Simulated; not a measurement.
AlAs: several calculations on one system

## 1. Relaxation

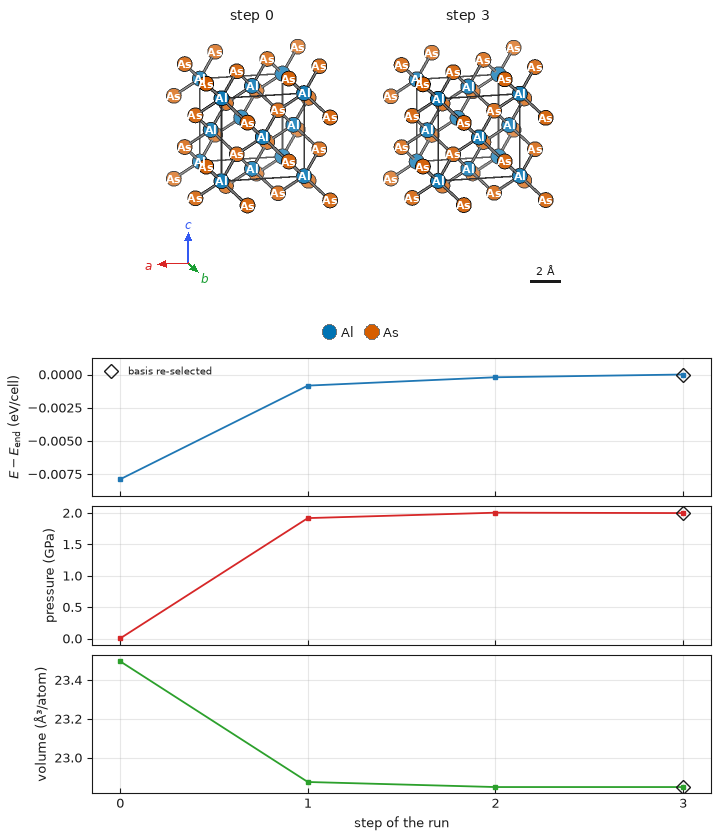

First and last geometry of a relaxation of solid AlAs (set up in F-43m), with the history of the run. A ball-and-stick model of the conventional cell (4 times the calculation's cell), seen from a free direction. Lengths and directions refer to the drawn axes.

Case: relaxed at 2 GPa.

The calculation used an electronic-structure code, DFT PBE, scalar-relativistic, plane waves, PAW.

Input file:
```yaml
crystal:
  lattice:
    - [0.0, 2.8641712234, 2.8641712234]
    - [2.8641712234, 0.0, 2.8641712234]
    - [2.8641712234, 2.8641712234, 0.0]
  atoms:
    - { symbol: Al, position: [0.0, 0.0, 0.0] }
    - { symbol: As, position: [0.75, 0.75, 0.75] }
basis:
  ecutwfc: 420
kpoints:
  mp_grid: { grid: [8, 8, 8] }
hamiltonian:
  xc: pbe
scf:
  occupations: { method: fixed }
output:
  forces: true
  stress: true
  eigenvalues: true
relax:
  adjacent_minimum: "off"
  f_tol: 0.001
  max_steps: 60
  cell: { stress_tol: 0.02, p_target: 2.0 }
```

Run as
```bash
dft run input.yaml --threads 1 --pin off --max-ram 3072MiB --backend cpu --events-out ev --progress --plain --runs-dir out
```

Q: Read the history and describe the run.

A: It converged. The energy rises by 7.9 meV per cell of the calculation in 2 accepted moves (3 points after the start). With the target pressure of 2 GPa, the enthalpy E + pV changes by −8.3 meV per cell of the calculation. All forces vanish by symmetry, so only the cell relaxes. Pressure: 0.00 GPa at the start and 2.00 GPa at the end. The SCF was repeated once at an unchanged geometry on a basis and grid sized afresh for the cell, which shifted the energy by 0.2 meV per cell of the calculation at most. The atoms keep their places relative to the cell (all moves are under 0.005 Å). Cell: a = b = c 5.728 → 5.675 Å (−0.9 %). Volume −2.8 %. Near-neighbour distances that change, for instance: Al1–As2 2.480 → 2.457 Å. The space group stays F-43m (No. 216). The run took 25 s on 1 thread of Intel(R) Xeon(R) Processor @ 2.50GHz (Skylake/Cascade Lake), with other jobs on the host, peak memory 0.34 GiB.

```csv
step,"E − E(0), meV/atom","pressure, GPa","volume, Å³/atom",note
0,0.00,0.00,23.496,
1,3.53,1.92,22.875,
2,3.84,2.00,22.849,
3,3.94,2.00,22.849,"same geometry, new basis"
```

## 2. Relaxation

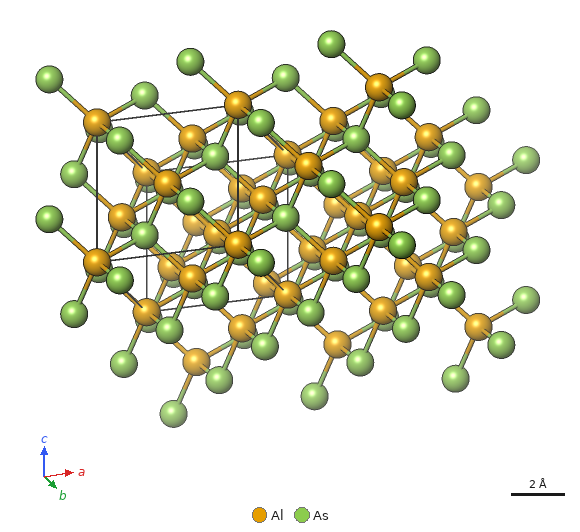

This is the input geometry for a relaxation of crystalline AlAs (set up in F-43m). Style: ball-and-stick. Shown: the conventional cell (4 times the calculation's cell), repeated 2 × 2 × 1 with one cell outlined, from a free direction. Lengths and directions refer to the drawn axes.

Level of theory: DFT PBE, scalar-relativistic, plane waves, PAW.

The input:
```yaml
crystal:
  lattice:
    - [0.0, 2.8304, 2.8304]
    - [2.8304, 0.0, 2.8304]
    - [2.8304, 2.8304, 0.0]
  atoms:
    - { symbol: Al, position: [0.0, 0.0, 0.0] }
    - { symbol: As, position: [0.75, 0.75, 0.75] }
basis:
  ecutwfc: 420
kpoints:
  mp_grid: { grid: [8, 8, 8] }
hamiltonian:
  xc: pbe
scf:
  occupations: { method: gaussian, width: 0.02 }
output:
  forces: true
  stress: true
  eigenvalues: true
  write_density: true
  write_potential: true
  elf: true
  volumetric_format: npy
relax:
  adjacent_minimum: "off"
  f_tol: 0.005
  max_steps: 80
  cell: { stress_tol: 0.05 }
```

Run as
```bash
dft run input.yaml --threads 1 --pin off --max-ram 3072MiB --backend cpu --events-out ev --progress --plain --runs-dir out
```

Where does the relaxation end?

After 2 accepted moves (3 points after the start) the energy has fallen by 6.4 meV per atom. All forces vanish by symmetry, so only the cell relaxes. Pressure: 2.59 GPa at the start and 0.03 GPa at the end. The SCF was repeated once at an unchanged geometry on a basis and grid sized afresh for the cell, which shifted the energy by 0.2 meV per atom at most. The atoms keep their places relative to the cell (all moves are under 0.005 Å). The volume changes by +3.6 %, with a = b = c 5.661 → 5.728 Å (+1.2 %). Among the contacts that change: Al1–As2 2.451 → 2.480 Å. The space group stays F-43m (No. 216).

The end point in the same view:

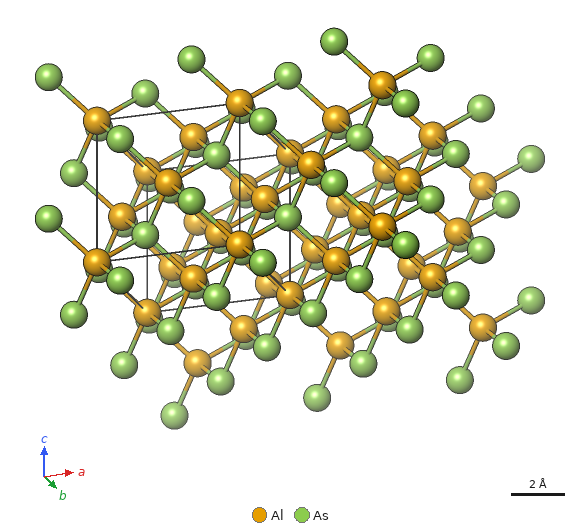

## 3. A change

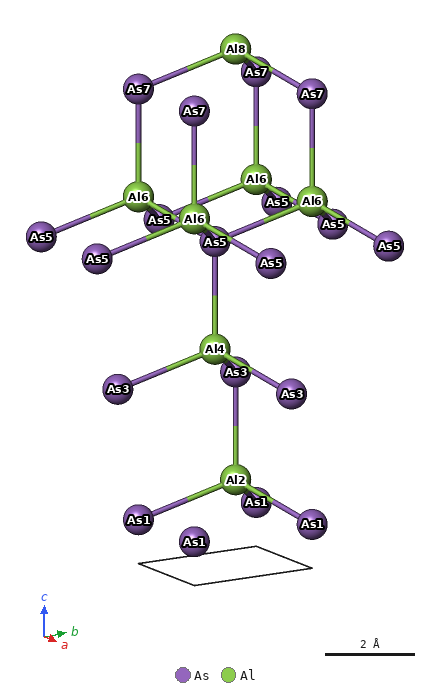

The starting point is a (1 1 1) slab of AlAs as cut from the relaxed bulk. The picture is a ball-and-stick view of the cell of the calculation, outlined in the plane, without the vacuum, seen slightly off an axis.

Theory: DFT PBEsol, scalar-relativistic, plane waves, PAW. (plane-wave cutoff 420 eV; occupations gaussian; no spin polarisation) The k-mesh is chosen for each cell (8×8×8, 9×9×1). Smearing widths differ between the runs.

Now this is done to it. The atoms of the slab are relaxed at the bulk's in-plane cell.

**What is the effect?**

The surface energy (mean of the two faces) falls from 1.55 to 1.51 J/m². The top spacing, between the Al and As planes, goes from 0.82 to 0.71 Å (−13.3 %), the bottom one (As to Al) from 0.82 to 0.72 Å (−11.8 %). The work function of the top face goes from 3.58 to 3.45 eV. The cell doesn't change. The largest move relative to the layer's centre is that of As7, 0.067 Å along the normal (+c). By element the largest moves are As 0.067 Å, Al 0.064 Å. Among the bonded contacts that change: Al–As 2.457 → 2.423 to 2.551 Å.
